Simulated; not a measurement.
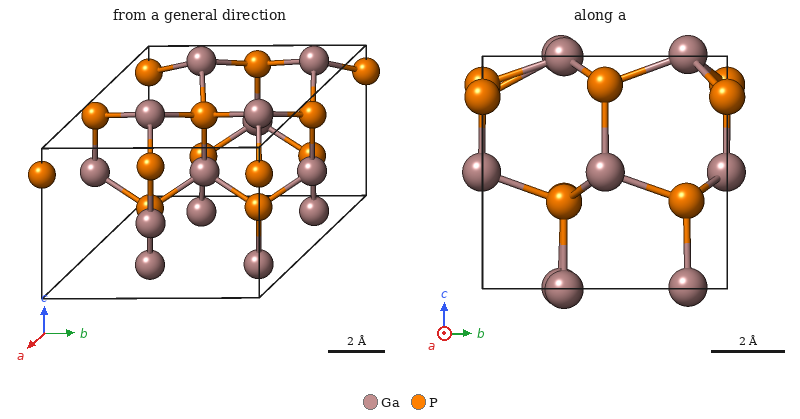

View from a general direction and along the a axis, drawn as a ball-and-stick model. The frame is the conventional unit cell; atoms at its boundary are shown with their periodic copies.

Unit-cell dimensions: a = 7.76 Å, b = 7.76 Å, c = 6.39 Å, α = 90.00°, β = 90.00°, γ = 120.00°.

Contacts drawn as bonds: Ga–P up to 2.98 Å (cut-off distances).

Determine the stoichiometry.

Ga7P8. The cell holds 7 Ga, 8 P, counting shared atoms by their share.

Give the space group.

P3m1 (No. 156).

What lies around Ga?

Four P in a distorted tetrahedral arrangement at about 2.4 Å.

What is the topology of the bonding, in broad terms?

The bonds build a three-dimensional framework.

Source of the structure: a structure listed in the Materials Project, repeated into a supercell with a point defect put in. The atoms were relaxed in a fixed cell with DFT PBE, scalar-relativistic, plane waves, PAW.

Timing: the PBE relaxation behind this (15 atoms in its input) took 18 s (wall time) on 4 threads of Intel Xeon at 2.7 GHz, with a peak memory of 0.49 GiB. The host was shared, so the time is rough. The program was a development build.
